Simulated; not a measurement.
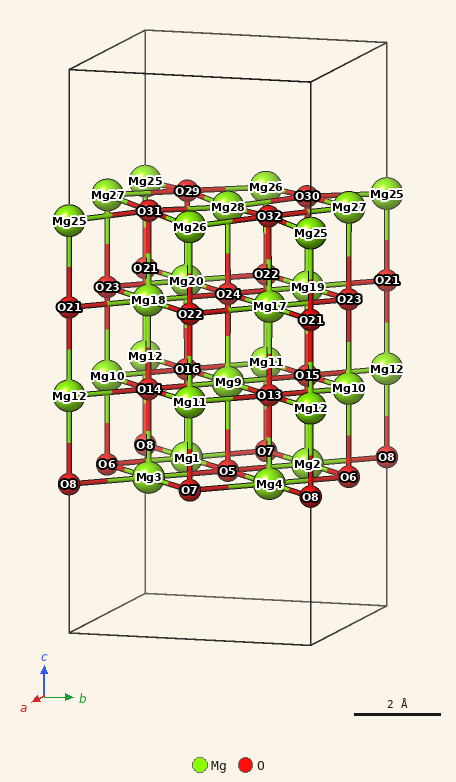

**Figure 1.** The structure as given in the input (ball-and-stick view of the cell of the calculation, with the vacuum cut short, seen slightly off an axis; atoms are numbered from 1 in the order of the input). An atom can appear more than once, as a periodic image.

# Single-point calculation, with input and output: MgO (part 1 of 2)

MgO (slab, 32 atoms in the cell), computed with DFT PBE+D3(BJ), scalar-relativistic, plane waves, PAW, no spin polarisation.

The structure derives from an entry of the Crystallography Open Database. It belongs to a series of runs on one base structure; here: the slab at its places in the relaxed adsorbed structure. Figures and captions count atoms from 1; the log counts them from 0 in places.

The program's output:
```
Warning: at least one further symmetry operation maps every atom of the structure, as the run holds it, onto an atom to within 2.77e-5 (fractional), and is not used: no operation is sought that the atoms, as the run holds them, miss by more than 2.00e-5, twice crystal.symmetry.tolerance (1.0e-5). The run uses 1 unitary operations. The run imposes no operation that its atoms and lattice do not hold. Figures that only the operations left out would make equal are not made equal, and some can differ by far more than the structure misses those operations by: interpolated phonon frequencies and what the tetrahedron methods give by atom among them (crystal.symmetry.tolerance lists what is known). If the more symmetric structure is meant (of a frozen-density pass: in the run whose state it reads), write the positions to more decimals or symmetrise them. If the atoms are displaced on purpose, the operation is rightly left out
Engine: dft, aarch64-unknown-linux-gnu
Pseudopotentials: kind: paw
Pseudopotential: Mg, paw, valence charge 10, recommended cutoff 420 eV (normal), Mg.paw
Pseudopotential: O, paw, valence charge 6, recommended cutoff 420 eV (normal), O.paw
Functional definition: PBE
  parameter kappa = 0.804
  parameter beta = 0.06672455060314922
  exchange = pbe_x(kappa = kappa, mu = beta*pi^2/3)
  correlation = pbe_c(beta = beta)
Crystal: 32 atoms, lattice volume = 943.994 Å³
Basis set: ecut = 420 eV, 18401 PW (Γ), exchange–correlation on 80×80×360 points (8 copies of the dense FFT grid, shifted against one another)
Bands: 160, of which v1, the nominal top of the filled ones, is band 128 counted from 1 (127 counted from 0)
Symmetry: 1 space group operations
Space group: P1 (ITA 1), of the structure as read, at distance tolerance 9.8e-5 Å
k-points: 5 of 9 (time reversal used)
Non-local potential: Mg, projectors of the file, l = 0: 3, l = 1: 2, l = 2: 1
Non-local potential: O, projectors of the file, l = 0: 2, l = 1: 2, l = 2: 1
PAW form: soft (Blöchl's): semilocal exchange-correlation on the pseudo side does not see the compensation charge
PAW one-centre angular grid: Mg, 110 points (default); XC on 64 Gauss nodes
PAW one-centre angular grid: O, 110 points (default); XC on 64 Gauss nodes
Initial density: superposition of atomic densities (neutral atoms: chi_scale 0, normalization atom), corrected by the library's trained network
Initial wavefunctions: pseudopotential atomic-orbital guess
Functional: x = pbe(κ = 0.804, μ = 0.2195149727645171), c = pbe(β = 0.06672455060314922)
SCF iter   1: F=—  HF=-39909.348280 eV  |F-HF|=—  |Δ(HF+E_count)|=         —  Δρ=1.01e-3  dr2=1.96e-2  ethr=1.77e-3  p=-0.063 e·Å  D=-1.21e-2 V/Å  ΔV_dip=0.32 eV  dr2_dipole=2.82e-4  V_vac-E_F(+/−)=3.71/3.39 eV  ⟨swp⟩=8.0  Hψ=3428  notcnv=0  defer=46
efield: sawtooth ramp at fractional position 0.9004 (placed from the atoms, in the widest stretch of the axis that holds none; the zero of the levels goes with the place), width 0.0400; the density the first Hamiltonian is built on has a dipole p = -0.063 e·Å; the dipole correction subtracts the counter field D = -1.21e-2 V/Å, which shifts the + side's vacuum level by +0.32 eV against the − side's; the planar-averaged density in the ramp window peaks in size at 4.1e-6 e/Å³
preconditioner: auto → Resta (q_TF=auto, 2.195 Å⁻¹)  ε∞=2.1  [insulator: Δε(μ)=3.480 eV  Ē_g=12.993 eV  σ=0.050 eV  W_gap=1.00  n_scr=158 (ndim 8)  ℏωp=13.7 eV  f_vac=0.642  D(μ)=0.00/eV (n_scr^D=0)  ε∞_Penn≈2.1  vacuum switching on, ρ_ref=1.2e-2 e/Å³]
SCF iter   2: F=—  HF=-39909.350820 eV  |F-HF|=—  |Δ(HF+E_count)|=   2.54e-3  Δρ=6.32e-4  dr2=3.00e-3  ethr=7.64e-6  p=-0.078 e·Å  D=-1.49e-2 V/Å  ΔV_dip=0.40 eV  dr2_dipole=7.85e-6  V_vac-E_F(+/−)=3.64/3.24 eV  ⟨swp⟩=3.8  Hψ=1889  notcnv=0  defer=125
SCF iter   3: F=—  HF=-39909.351906 eV  |F-HF|=—  |Δ(HF+E_count)|=   1.09e-3  Δρ=3.04e-4  dr2=7.76e-4  ethr=1.17e-6  p=-0.081 e·Å  D=-1.55e-2 V/Å  ΔV_dip=0.41 eV  dr2_dipole=6.18e-7  V_vac-E_F(+/−)=3.58/3.17 eV  ⟨swp⟩=2.0  Hψ=1049  notcnv=0  defer=125
SCF iter   4: F=—  HF=-39909.352115 eV  |F-HF|=—  |Δ(HF+E_count)|=   2.09e-4  Δρ=1.03e-4  dr2=7.25e-5  ethr=3.03e-7  p=-0.082 e·Å  D=-1.58e-2 V/Å  ΔV_dip=0.42 eV  dr2_dipole=3.52e-7  V_vac-E_F(+/−)=3.56/3.14 eV  ⟨swp⟩=2.2  Hψ=997  notcnv=0  defer=125
SCF iter   5: F=—  HF=-39909.353176 eV  |F-HF|=—  |Δ(HF+E_count)|=   1.06e-3  Δρ=2.17e-5  dr2=3.58e-6  ethr=2.83e-8  p=-0.084 e·Å  D=-1.61e-2 V/Å  ΔV_dip=0.43 eV  dr2_dipole=1.02e-7  V_vac-E_F(+/−)=3.55/3.12 eV  ⟨swp⟩=2.8  Hψ=1521  notcnv=0  defer=125
SCF iter   6: F=—  HF=-39909.353176 eV  |F-HF|=—  |Δ(HF+E_count)|=   3.67e-7  Δρ=9.19e-6  dr2=4.82e-7  ethr=1.40e-9  p=-0.084 e·Å  D=-1.60e-2 V/Å  ΔV_dip=0.43 eV  dr2_dipole=1.29e-9  V_vac-E_F(+/−)=3.55/3.12 eV  ⟨swp⟩=2.6  Hψ=1061  notcnv=0  defer=125
SCF iter   7: F=—  HF=-39909.353178 eV  |F-HF|=—  |Δ(HF+E_count)|=   1.84e-6  Δρ=5.48e-6  dr2=2.30e-7  ethr=3.91e-11  p=-0.083 e·Å  D=-1.60e-2 V/Å  ΔV_dip=0.43 eV  dr2_dipole=5.26e-9  V_vac-E_F(+/−)=3.55/3.12 eV  ⟨swp⟩=66.0  Hψ=5830  notcnv=0
SCF iter   8: F=-39909.353178 eV  HF=-39909.353178 eV  |F-HF|=1.31e-9  |Δ(HF+E_count)|=   4.00e-8  Δρ=1.33e-6  dr2=1.18e-8  ethr=3.91e-11  p=-0.084 e·Å  D=-1.60e-2 V/Å  ΔV_dip=0.43 eV  dr2_dipole=3.24e-10  V_vac-E_F(+/−)=3.55/3.12 eV  ⟨swp⟩=53.6  Hψ=4282  notcnv=0
SCF 1 converged in 8 iterations: F = -39909.353178 eV  dr2 = 1.18e-8
  greatest PAW one-centre occupation: 1.000 electrons in one spin orbital (limit 2), on the Mg atom at site 10 (counted from 0), in its partial waves of l = 0
```

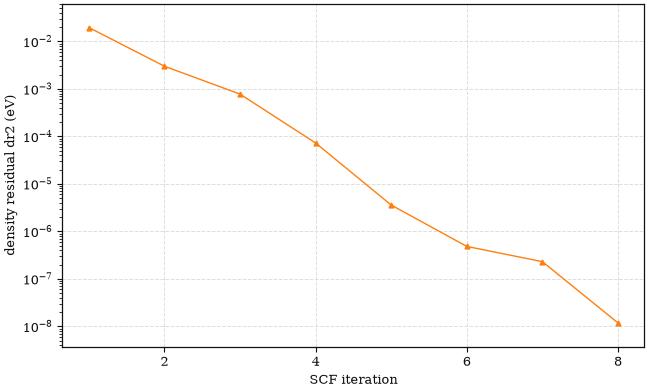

**Figure 2.** Convergence of the self-consistent field: density residual dr2 against the SCF iteration. The residual falls at every step.

```
SCF converged after 8 iterations
Free energy (F): -39909.353178 eV
Harris-Foulkes:  -39909.353178 eV  (|F-HF|=1.31e-9)
Internal energy: -39909.353178 eV  (E = F + TS)
E sigma→0 (E₀):  -39909.353178 eV
Fermi energy:    0.835056 eV
Dipole field:    D = -0.016021 V/Å  (p = -0.083581 e·Å, saw-weighted, corrected)
Work function:   Φ+ = 3.5504 eV   Φ− = 3.1233 eV
Levels:          The Fermi level and band energies are counted from a zero that moves with the ramp; work functions are not
--- Per-component energies (eV) ---
  E_band       = -6976.444342
  E_kinetic    = 4070.790171
  E_local      = -380766.473513  (includes V_loc(G=0)·N_el)
  E_nonlocal   = 2284.700951
  E_hartree    = 185293.122231
  E_xc         = -1675.919363
  E_vxc        = -2146.778091  (∫ρ·V_xc dr)
  E_paw        = -7201.864488  (= ΣΔE_a)
  E_vpaw       = -1004.781349  (= ΣTr[D̂ρ^β])
  E_aug_tail   = 0.039929  (compensation charges beyond the density's cutoff)
  E_efield     = 0.000670  (sawtooth field / dipole correction)
  E_vefield    = -0.188311  (∫n·V_field dr)
  E_ewald      = 158093.278769
  E_disp       = -7.028533  (pairwise vdW)
  E_smearing   = -0.000000  (= −TS)
  E_closure    = -0.000000  (closes the sum)
  Σ components = -39909.353178   (vs F -39909.353178, Δ=0.00e0)
--- Forces (eV/Å), atoms counted from 1 ---
  atom   1  Mg     0.00080955    -0.00077766     0.40716283
  atom   2  Mg     0.00082825     0.00077750     0.40923967
  atom   3  Mg    -0.00080784    -0.00077811     0.40717898
  atom   4  Mg    -0.00082647     0.00077782     0.40925140
  atom   5  O     -0.00000414    -0.00084865    -0.53387260
  atom   6  O     -0.00000485     0.00083100    -0.53575198
  atom   7  O      0.00000680    -0.00080044    -0.53404804
  atom   8  O      0.00000792     0.00081821    -0.53383551
  atom   9  Mg     0.00007492     0.00474832     0.05026972
  atom  10  Mg     0.00005892    -0.00442891     0.08646345
  atom  11  Mg    -0.00002194     0.00491917     0.07686022
  atom  12  Mg    -0.00001093    -0.00521724     0.04828061
  atom  13  O     -0.01714768     0.01583900     0.05604628
  atom  14  O     -0.01664242    -0.01583180     0.06082490
  atom  15  O      0.01721439     0.01583018     0.05598623
  atom  16  O      0.01670717    -0.01581886     0.06080481
  atom  17  Mg    -0.01690875     0.01433874     0.00838150
  atom  18  Mg    -0.01689690    -0.01334828    -0.02179791
  atom  19  Mg     0.01693411     0.01433957     0.00814503
  atom  20  Mg     0.01694202    -0.01338025    -0.02190440
  atom  21  O      0.00008316     0.01301886    -0.01971405
  atom  22  O      0.00007912    -0.01068839     0.04098184
  atom  23  O     -0.00006153     0.01231726     0.00271859
  atom  24  O     -0.00004496    -0.01171110    -0.02413134
  atom  25  Mg    -0.00078983    -0.05827803     0.21678614
  atom  26  Mg    -0.00057862     0.04545273     0.25786339
  atom  27  Mg     0.00121162    -0.10543158    -0.68801033
  atom  28  Mg     0.00052856     0.05807072     0.19491882
  atom  29  O      0.22271863    -0.20480726     0.05254363
  atom  30  O      0.23111864     0.23231217    -0.02483751
  atom  31  O     -0.22311168    -0.20472188     0.05277112
  atom  32  O     -0.23146519     0.23247720    -0.02548147
  max |Σ_I F_I| component: 9.40e-5 eV/Å
--- Band table (eV; the first three rows and the last of 5) ---
  k-point 0: bands = ["-73.7234", "-73.6548", "-73.6519", "-73.6518", "-73.6490", "-73.4252", "-73.4177", "-73.2847", "-73.1223", "-73.1192", "-73.1187", "-73.1158", "-73.0737", "-73.0661", "-73.0649", "-73.0417", "-40.5615", "-40.4861", "-40.4823", "-40.4822", "-40.4782", "-40.4428", "-40.4426", "-40.4023", "-40.4023", "-40.3929", "-40.3929", "-40.3572", "-40.3572", "-40.3517", "-40.3517", "-40.2537", "-40.2461", "-40.1541", "-40.1530", "-40.1463", "-40.1454", "-40.1151", "-40.0093", "-40.0089",
      "-39.9160", "-39.9105", "-39.9025", "-39.9024", "-39.8885", "-39.8878", "-39.8873", "-39.8760", "-39.8643", "-39.8640", "-39.8606", "-39.8548", "-39.8493", "-39.8489", "-39.8383", "-39.8376", "-39.8318", "-39.8255", "-39.8237", "-39.8107", "-39.8101", "-39.8000", "-39.7922", "-39.7919", "-17.8740", "-17.3349", "-16.8984", "-16.7922", "-16.7922", "-16.7878", "-16.7592", "-16.5622", "-16.4979", "-16.4972", "-16.4926", "-16.4909", "-16.2690", "-16.2642", "-16.1981", "-15.9677",
      "-5.1085", "-5.1084", "-5.0632", "-5.0383", "-4.6218", "-4.6216", "-4.5157", "-4.4227", "-4.4226", "-4.2774", "-4.2746", "-3.9326", "-3.9319", "-3.5281", "-3.0735", "-3.0732", "-2.4390", "-2.4216", "-2.4216", "-2.3896", "-2.3782", "-2.3152", "-2.2255", "-2.1969", "-2.1964", "-1.9964", "-1.9964", "-1.6044", "-1.5922", "-1.5744", "-1.5743", "-1.5723", "-1.5097", "-1.5092", "-1.4597", "-1.4584", "-1.4519", "-1.4481", "-1.3862", "-1.3614",
      "-1.2747", "-1.2747", "-1.1009", "-1.0936", "-1.0473", "-1.0391", "-0.8521", "-0.8499", "2.5200", "2.9599", "4.0890", "4.6092", "4.7490", "5.6380", "5.6380", "5.7234", "5.8085", "6.0338", "6.1421", "6.7532", "6.7556", "7.0528", "7.0542", "7.1110", "7.3780", "7.5061", "7.7258", "7.8136", "7.8835", "7.9127", "7.9128", "8.3529", "8.3529", "8.3676", "8.3678", "8.5706", "8.6911", "8.6924", "8.7094", "8.7134"]
  k-point 1: bands = ["-73.7234", "-73.6541", "-73.6525", "-73.6512", "-73.6496", "-73.4252", "-73.4177", "-73.2847", "-73.1217", "-73.1193", "-73.1187", "-73.1163", "-73.0736", "-73.0663", "-73.0649", "-73.0417", "-40.5615", "-40.4852", "-40.4831", "-40.4813", "-40.4791", "-40.4426", "-40.4417", "-40.4000", "-40.3952", "-40.3910", "-40.3826", "-40.3685", "-40.3620", "-40.3559", "-40.3530", "-40.2537", "-40.2461", "-40.1551", "-40.1528", "-40.1464", "-40.1429", "-40.1151", "-40.0119", "-40.0093",
      "-39.9113", "-39.9049", "-39.9010", "-39.8928", "-39.8872", "-39.8859", "-39.8851", "-39.8784", "-39.8762", "-39.8696", "-39.8627", "-39.8582", "-39.8484", "-39.8416", "-39.8380", "-39.8314", "-39.8302", "-39.8250", "-39.8237", "-39.8207", "-39.8098", "-39.8005", "-39.7997", "-39.7924", "-17.6890", "-17.2389", "-17.1866", "-16.8816", "-16.7627", "-16.7220", "-16.6612", "-16.6184", "-16.5749", "-16.5062", "-16.4548", "-16.4221", "-16.3299", "-16.2751", "-16.2015", "-16.0421",
      "-4.8644", "-4.8188", "-4.6831", "-4.5943", "-4.4957", "-4.4937", "-4.3880", "-4.3252", "-4.1732", "-4.1444", "-3.9904", "-3.8881", "-3.7389", "-3.6800", "-3.0347", "-2.9531", "-2.9255", "-2.8988", "-2.6331", "-2.4804", "-2.4244", "-2.2727", "-2.1980", "-2.1459", "-2.1140", "-2.0508", "-2.0251", "-1.9772", "-1.9723", "-1.9553", "-1.9251", "-1.9203", "-1.7328", "-1.7168", "-1.5644", "-1.5351", "-1.4716", "-1.4561", "-1.4559", "-1.4413",
      "-1.3777", "-1.3360", "-1.3164", "-1.1713", "-1.1063", "-1.0429", "-1.0032", "-0.8954", "3.0932", "3.4909", "4.3077", "4.6020", "4.7495", "5.1034", "5.3842", "5.9924", "6.0194", "6.1578", "6.3228", "6.4495", "6.4905", "6.8478", "6.9020", "7.0335", "7.2779", "7.3662", "7.4696", "7.5356", "7.7276", "7.7311", "7.9580", "8.4363", "8.5091", "8.5677", "8.6597", "8.7955", "8.8377", "8.8719", "8.9536", "9.0859"]
```

The PBE+D3(BJ) single point behind this (32 atoms in its input) needed 31 s (wall time) on 4 threads of Arm Neoverse V2, with a peak memory of 2.8 GiB. Launch command: `dft run input.yaml --threads 4 --pin off --max-ram 10240MiB --backend cpu --events-out ev --progress --plain --runs-dir out`. The host was shared with other jobs. The program was a development build.
